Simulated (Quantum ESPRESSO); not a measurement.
# ZrB: 7 runs along one coordinate

System: ZrB (2 atoms in the cell).
Method: Kohn-Sham DFT of a periodic cell, PBEsol, GBRV 1.5 PBEsol, no spin polarisation (Quantum ESPRESSO 7.5).

The 7 runs differ only in the geometry, by an even scaling of the cell at fixed fractional positions. The structure derives from an entry of the Crystallography Open Database.

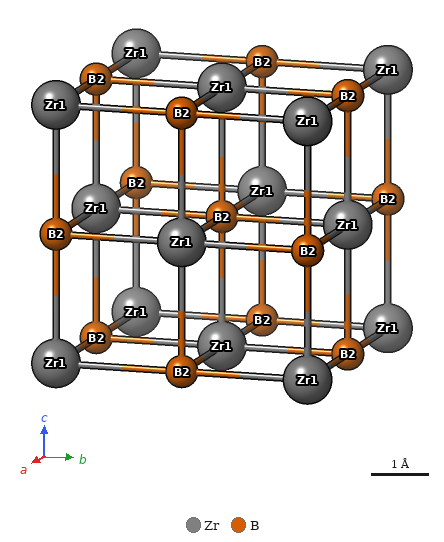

Figure 1. The structure of run 4 (ball-and-stick view of the cell 4 times as large as that of the calculation, set on its symmetry axes, seen slightly off an axis; atoms are numbered from 1 in the order of the input). An atom can appear more than once, as a periodic image.

### Input of run 4
```
&CONTROL
  calculation = 'scf'
  prefix = 'pwscf'
  outdir = './tmp'
  pseudo_dir = './pseudo'
  tprnfor = .true.
  tstress = .true.
  disk_io = 'low'
/
&SYSTEM
  ibrav = 0
  nat = 2
  ntyp = 2
  ecutwfc = 45
  ecutrho = 360
  nbnd = 13
  occupations = 'smearing'
  smearing = 'fd'
  degauss = 0.00367493
/
&ELECTRONS
  conv_thr = 4d-10
  electron_maxstep = 120
  mixing_beta = 0.5
/
ATOMIC_SPECIES
Zr    91.2240 zr_pbesol_v1.uspp.F.UPF
B     10.8100 b_pbesol_v1.4.uspp.F.UPF
CELL_PARAMETERS angstrom
   0.0000000000    2.3250000000    2.3250000000
   2.3250000000    0.0000000000    2.3250000000
   2.3250000000    2.3250000000    0.0000000000
ATOMIC_POSITIONS crystal
Zr     0.0000000000    0.0000000000    0.0000000000
B      0.5000000000    0.5000000000    0.5000000000
K_POINTS automatic
10 10 10 0 0 0
```

### File pp_density.in of run 4
```
&INPUTPP
  prefix = 'pwscf'
  outdir = './tmp'
  filplot = 'density.dat'
  plot_num = 0
/
&PLOT
  nfile = 1
  filepp(1) = 'density.dat'
  iflag = 3
  output_format = 6
  fileout = 'density.cube'
/
```

### File pp_potential.in of run 4
```
&INPUTPP
  prefix = 'pwscf'
  outdir = './tmp'
  filplot = 'potential.dat'
  plot_num = 11
/
&PLOT
  nfile = 1
  filepp(1) = 'potential.dat'
  iflag = 3
  output_format = 6
  fileout = 'potential.cube'
/
```

Command:
```bash
OMP_NUM_THREADS=1 mpirun -n 2 pw.x -nk 2 -in pw.in > pw.out
OMP_NUM_THREADS=1 mpirun -n 1 pp.x -in pp_density.in > pp_density.out
OMP_NUM_THREADS=1 mpirun -n 1 pp.x -in pp_potential.in > pp_potential.out
```

Run 5 has the same physical settings and fractional positions; its lattice vectors (Å) are:
```
   0.000000    2.340398    2.340398
   2.340398    0.000000    2.340398
   2.340398    2.340398    0.000000
```

### Results, with one run withheld

```tsv
run	volume per atom (Å³)	free energy per atom, from the lowest run given (meV)	pressure (GPa)
1	11.814	280.81	47.81
2	12.065	211.14	41.05
3	12.317	151.66	34.81
4	12.568	101.55	29.09
5	12.819	?	?
6	13.071	26.41	19.05
7	13.322	0.00	14.64
```

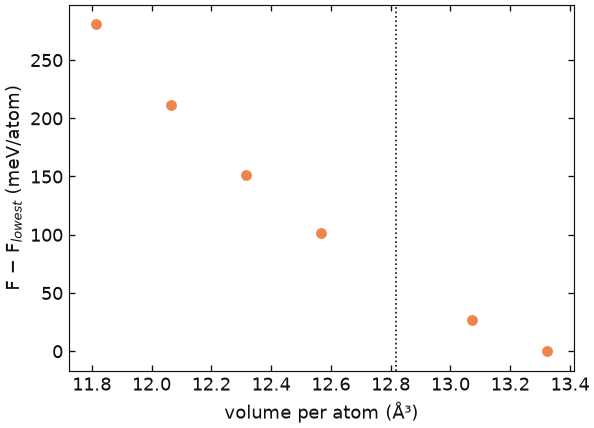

Figure 2. Free energy per atom of the runs given; the dotted line marks run 5.

What should run 5 give?

A cubic polynomial in V^(−2/3) (the Birch–Murnaghan form), fitted to the 6 runs given, misses them by at most 0.07 meV per atom. With x = V^(−2/3) − 0.18559 Å⁻², it reads F = 112.84 + 19204 x + 5.7871e+05 x² − 3.3031e+05 x³ (meV per atom). At run 5 it gives 60.14 meV per atom, and the run itself gives 60.04. The slope of the fit gives a pressure −dF/dV of 23.88 GPa there, and the run prints 23.85 GPa. The fit has no minimum inside this range.

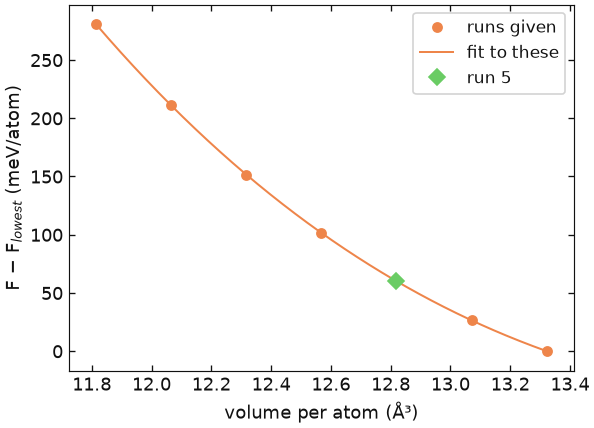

Figure 3. The fit and the withheld run.

### Some lines of the output (run 5)
```
[...]
     number of k points=    47  Fermi-Dirac smearing, width (Ry)=  0.0037
     total energy              =    -105.47828154 Ry
     total energy              =    -105.52963167 Ry
     total energy              =    -105.53209582 Ry
     total energy              =    -105.53213751 Ry
     total energy              =    -105.53214434 Ry
     total energy              =    -105.53214508 Ry
     total energy              =    -105.53214505 Ry
     total energy              =    -105.53214506 Ry
     the Fermi energy is    14.2578 ev
!    total energy              =    -105.53214506 Ry
     The total energy is F=E-TS. E is the sum of the following terms:
     Computing stress (Cartesian axis) and pressure
          total   stress  (Ry/bohr**3)                   (kbar)     P=      238.51
```

Notes on the run: negative rho.

Cost: 7 timed runs behind this (PBEsol single point; inputs of 2 atoms) took 4.7 to 9.3 s of wall time each (median 6.6 s), on 2 MPI ranks of Arm Neoverse V1. The hosts were shared with other jobs.
